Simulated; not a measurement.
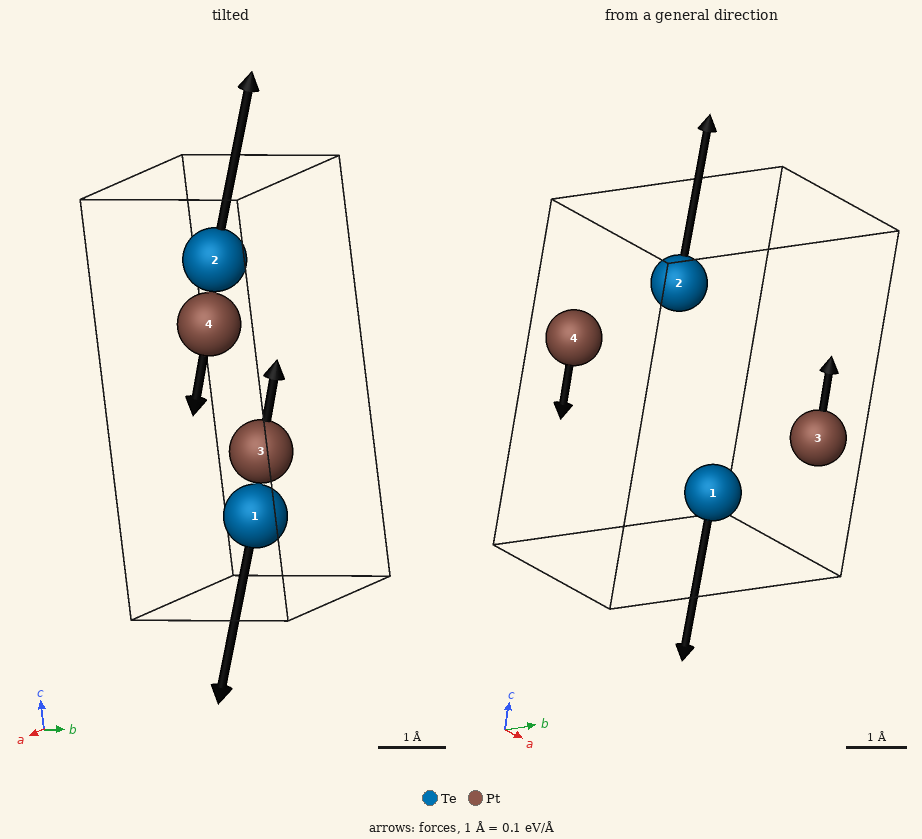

Structure drawing (spheres-only), viewed slightly off an axis and from a general direction. The wireframe shows the cell (the run's own, in a reduced setting). The arrows are the computed forces on the atoms.

System: TePt. Setup: unnamed code, DFT r2SCAN, scalar-relativistic, plane waves, PAW; E_cut = 500 eV, k-points about 0.16 Å⁻¹ apart, Gaussian smearing of 0.15 eV, no spin polarisation.

> Has this structure been optimised to equilibrium?

No. The atoms still feel forces of up to about 0.25 eV/Å, far above a usual threshold of 0.01 to 0.03 eV/Å.

> Which atom is pushed hardest?

Te1 and Te2, about 0.25 eV/Å.

> List the mean force on each species.

Mean magnitudes: about Te 0.25 eV/Å, Pt 0.1 eV/Å.

The model was built from a structure as deposited in the Crystallography Open Database. The cell was then strained or its atoms displaced on purpose. A calculation with the program used it as input.

Timing: the r2SCAN single point behind this (4 atoms in its input) took 2.8 min of wall time on one thread of Intel Xeon Platinum 8259CL (Skylake/Cascade Lake), with a peak memory of 1.7 GiB. The host was shared, and the program was a development build.
